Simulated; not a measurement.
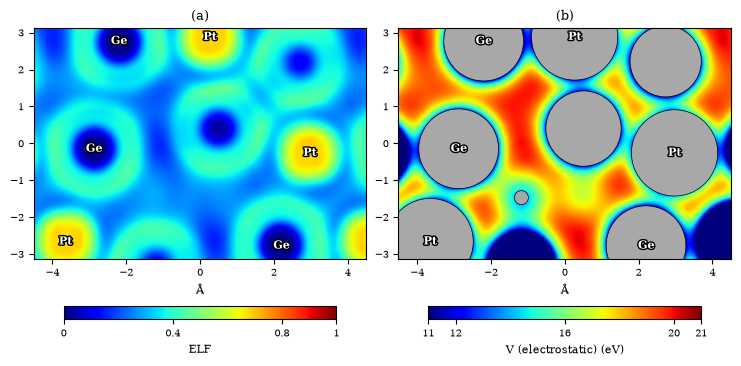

Figure. GePt. (a) electron localisation function; (b) electrostatic potential (local pseudopotential plus Hartree) felt by an electron on the (111) plane of the conventional cell. Grey discs cover the atomic cores in the potential map.

Space group Pnma.

Method: DFT LDA, scalar-relativistic, plane waves, PAW.

Interpret the plot.

Atoms in the plane: Ge and Pt.
Atoms just off the plane (Ge, 0.4 Å away) can leave unmarked features too.
Ge–Pt (2.47 Å): the ELF is about 0.40 at the midpoint.
Ge–Pt (2.64 Å): the ELF is about 0.35 at the midpoint.
The features right at Pt lie inside the PAW spheres, where the map follows smoothed inner orbitals and isn't to be read closely.
Outside the cores the potential energy rises away from the atoms and is highest about 1.8 Å from the nearest atoms; its zero is arbitrary.

Does the calculation give a band gap?

It has no gap at the Fermi level at this level of theory.

Run time: the LDA cell relaxation behind this (8 atoms in its input) took 5.3 min of wall time on 2 threads of AMD EPYC 7R43 (Zen 3), with a peak memory of 0.96 GiB. The host was shared with other jobs. The program was a development build.
